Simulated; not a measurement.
MgO: several calculations on one system

Part 1: Relaxation

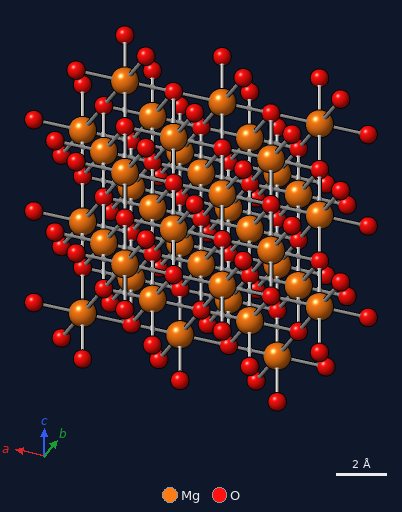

Solid MgO (set up in Fm-3m), before the relaxation. A ball-and-stick model of the conventional cell (4 times the calculation's cell), repeated 2 × 1 × 2 with one cell outlined, seen from a free direction. Lengths and directions refer to the drawn axes.

The calculation used DFT r2SCAN, scalar-relativistic, plane waves, PAW.

Input
```yaml
crystal:
  lattice:
    - [0.0, 2.13515, 2.13515]
    - [2.13515, 0.0, 2.13515]
    - [2.13515, 2.13515, 0.0]
  atoms:
    - { symbol: Mg, position: [0.0, 0.0, 0.0] }
    - { symbol: O, position: [0.5, 0.5, 0.5] }
basis:
  ecutwfc: 500
kpoints:
  mp_grid: { grid: [10, 10, 10] }
hamiltonian:
  xc: r2scan
scf:
  occupations: { method: gaussian, width: 0.02 }
output:
  forces: true
  stress: true
  eigenvalues: true
  write_density: true
  write_potential: true
  elf: true
  volumetric_format: npy
relax:
  adjacent_minimum: "off"
  f_tol: 0.005
  max_steps: 80
  cell: { stress_tol: 0.05 }
```

Command:
```bash
dft run input.yaml --threads 2 --pin off --max-ram 5120MiB --backend cpu --events-out ev --progress --plain --runs-dir out
```

### What does the optimiser find from here?

The atoms keep their places relative to the cell (all moves are under 0.005 Å). The volume changes by −4.6 %, with a = b = c 4.270 → 4.204 Å (−1.5 %). Among the contacts that change: Mg1–O2 2.135 → 2.102 Å. The space group stays Fm-3m (No. 225). After 3 accepted moves (4 points after the start) the energy has fallen by 20.3 meV per cell of the calculation. All forces vanish by symmetry, so only the cell relaxes. The pressure goes from −7.07 to 0.03 GPa. The SCF was repeated once at an unchanged geometry on a basis and grid sized afresh for the cell, which shifted the energy by 0.5 meV per cell of the calculation at most.

The end point in the same view:

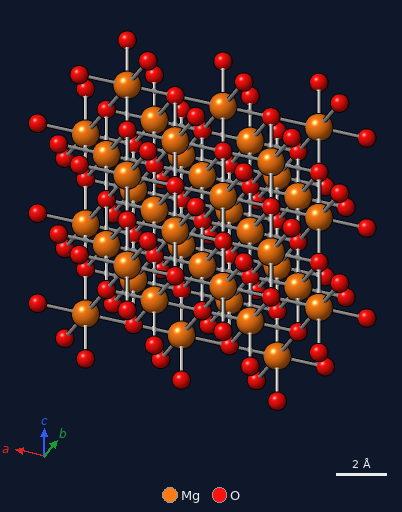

Part 2: Relaxation

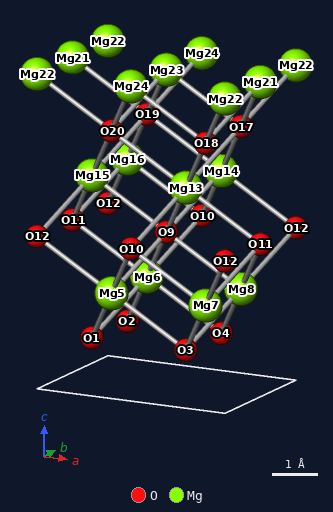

Starting structure of a slab of composition MgO (cut from the Fm-3m phase). A ball-and-stick model of the cell of the calculation, outlined in the plane, without the vacuum, seen slightly off an axis.

Case: clean slab, lower planes held. The slab is the (1 1 1) face of MgO. 12 atoms are held fixed.

Computed with an electronic-structure code, DFT PBE, scalar-relativistic, plane waves, PAW.

The input:
```yaml
crystal:
  lattice:
    - [6.0158464379, 0.0, 0.0]
    - [-3.007923219, 5.2098758405, 0.0]
    - [0.0, 0.0, 22.1398975599]
  atoms:
    - { symbol: O, position: [0.1666666667, 0.3333333333, 0.3613386186] }
    - { symbol: O, position: [0.1666666667, 0.8333333333, 0.3613386186] }
    - { symbol: O, position: [0.6666666667, 0.3333333333, 0.3613386186] }
    - { symbol: O, position: [0.6666666667, 0.8333333333, 0.3613386186] }
    - { symbol: Mg, position: [0.3333333333, 0.1666666667, 0.4168031712] }
    - { symbol: Mg, position: [0.3333333333, 0.6666666667, 0.4168031712] }
    - { symbol: Mg, position: [0.8333333333, 0.1666666667, 0.4168031712] }
    - { symbol: Mg, position: [0.8333333333, 0.6666666667, 0.4168031712] }
    - { symbol: O, position: [0.5, 0.5, 0.4722677237] }
    - { symbol: O, position: [0.5, 0.0, 0.4722677237] }
    - { symbol: O, position: [0.0, 0.5, 0.4722677237] }
    - { symbol: O, position: [0.0, 0.0, 0.4722677237] }
    - { symbol: Mg, position: [0.6666666667, 0.3333333333, 0.5277322763] }
    - { symbol: Mg, position: [0.6666666667, 0.8333333333, 0.5277322763] }
    - { symbol: Mg, position: [0.1666666667, 0.3333333333, 0.5277322763] }
    - { symbol: Mg, position: [0.1666666667, 0.8333333333, 0.5277322763] }
    - { symbol: O, position: [0.8333333333, 0.6666666667, 0.5831968288] }
    - { symbol: O, position: [0.8333333333, 0.1666666667, 0.5831968288] }
    - { symbol: O, position: [0.3333333333, 0.6666666667, 0.5831968288] }
    - { symbol: O, position: [0.3333333333, 0.1666666667, 0.5831968288] }
    - { symbol: Mg, position: [0.0, 0.5, 0.6386613814] }
    - { symbol: Mg, position: [0.0, 0.0, 0.6386613814] }
    - { symbol: Mg, position: [0.5, 0.5, 0.6386613814] }
    - { symbol: Mg, position: [0.5, 0.0, 0.6386613814] }
basis:
  ecutwfc: 420
kpoints:
  mp_grid: { grid: [3, 3, 1] }
hamiltonian:
  xc: pbe
scf:
  occupations: { method: gaussian, width: 0.05 }
output:
  forces: true
  eigenvalues: true
relax:
  adjacent_minimum: "off"
  f_tol: 0.03
  max_steps: 70
  constraints: [{ sites: [0, 1, 2, 3, 4, 5, 6, 7, 8, 9, 10, 11] }]
efield:
  axis: 3
  dipole_correction: true
  ramp_width: 0.04
```

Launched with:
```bash
dft run input.yaml --threads 4 --pin off --max-ram 10240MiB --backend cpu --events-out ev --progress --plain --runs-dir out
```

What does the optimiser find from here?

Answer. The largest moves, 0.11 Å, are those of Mg13, Mg14, Mg15 and Mg16. Mg13 goes along the normal (−c). By element the largest moves are Mg 0.11 Å, O 0.04 Å. The cell stays as it was. Among the contacts that change: Mg13–O17 2.127 → 2.216 Å, O10–Mg13 2.127 → 2.065 Å. Among the angles between lasting bonds that change: O10–Mg16–O17 180.0° → 174.4°, Mg13–O20–Mg22 180.0° → 174.6°, O17–Mg16–O19 90.0° → 85.5°. After 4 geometry steps the energy has fallen by 0.407 eV per cell of the calculation. Largest force component left free by the constraints: 1.4 eV/Å at the start, 0.002 eV/Å at the end. The run took 46 s on 4 threads of Arm Neoverse V1, with other jobs on the host, peak memory 1.3 GiB.

The end point in the same view:

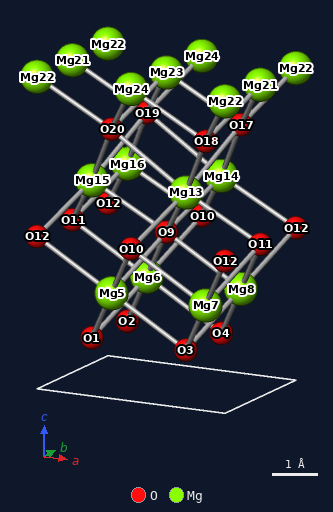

Part 3: Scan

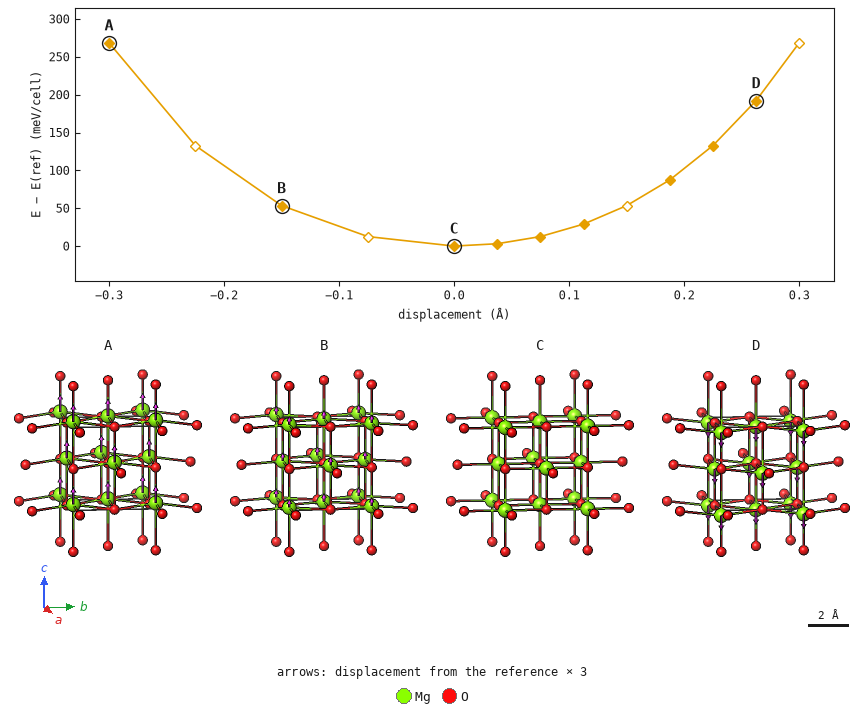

A scan of a crystal of MgO (Fm-3m): the whole Mg sublattice is shifted rigidly, towards the nearest copy of atom 2 (O) at 2.135 Å, all else fixed. The lettered frames are marked on the plot. Hollow markers are points alike by symmetry, not computed again. Style: ball-and-stick. Shown: the conventional cell (4 times the calculation's cell), along the a axis, with a slight tilt. Purple arrows: displacements from the reference. Lengths and directions refer to the drawn axes.

These are results of an electronic-structure code, DFT PBEsol, scalar-relativistic, plane waves, PAW, not measurements. (plane-wave cutoff 420 eV; k-point mesh 10 × 10 × 10; occupations gaussian; smearing width 0.05 eV; no spin polarisation). Energies (free energies at the smearing named) are counted from the cell as listed in its source, which wasn't relaxed.

Describe the profile.

Of the computed points the lowest is at the displacement 0.00 Å, 0.0 meV/cell. The end points stand at 268.5 meV/cell (−0.30 Å) and 268.5 meV/cell (0.30 Å). A fit over the points gives a curvature at zero of about 4.5 eV/Å² per cell. The well is symmetric. At the highest point the shortest interatomic distance is 1.83 Å, against 2.13 Å in the reference. The distortion takes the space group from Fm-3m to I4mm.

The computed points:

| displacement (Å) | E − E(ref) (meV/cell) |
| --- | --- |
| −0.3000 | 268.5 |
| −0.2250 | 132.8 |
| −0.1500 | 53.4 |
| −0.0750 | 12.5 |
| 0.0000 | 0.0 |
| 0.0375 | 3.1 |
| 0.0750 | 12.5 |
| 0.1125 | 29.0 |
| 0.1500 | 53.4 |
| 0.1875 | 87.4 |
| 0.2250 | 132.8 |
| 0.2625 | 192.1 |
| 0.3000 | 268.5 |

Points that are alike by symmetry were computed once.
